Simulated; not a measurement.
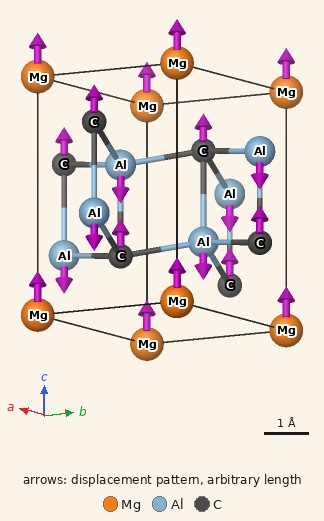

Normal modes of a crystal of MgAl$_{2}$C$_{2}$ at 0.98 times its rest volume, space group P-3m1 (No. 164), at the zone centre. The optical levels lie at 233 (×2), 305, 310 (×2), 393, 489, 575, 659 (×2), 663 (×2) cm⁻¹. One mode is drawn. Displacements are drawn as purple arrows; their common scale and sign are arbitrary. A ball-and-stick model of the cell of the calculation, seen from a free direction. Only the shorter bonds are drawn.

The calculation used DFT PBEsol, scalar-relativistic, plane waves, PAW. Settings: plane-wave cutoff 420 eV; k-point mesh 12 × 12 × 6; occupations fixed; no spin polarisation.

Frequencies are those without the non-analytic (LO–TO) term.

Q: To which level does it belong?

A: The level at 489 cm⁻¹. This is the A₂u mode, optical level 5 of 8, counted from below, infrared-active by symmetry. The Mg and C sublattices move against the Al sublattice, along c; the kinetic energy is shared as Al 47 %, Mg 30 %, C 23 %. Its infrared intensity is 13 (D/Å)²/amu.

Time and hardware: the PBEsol phonon run behind this took 5.4 min on one thread of Arm Neoverse V1, with a peak memory of 1.4 GiB. Launch command: `dft run input.yaml --threads 1 --pin off --max-ram 3072MiB --backend cpu --events-out ev --progress --plain --runs-dir out`. The host was shared, so the time is rough. The program was a development build.
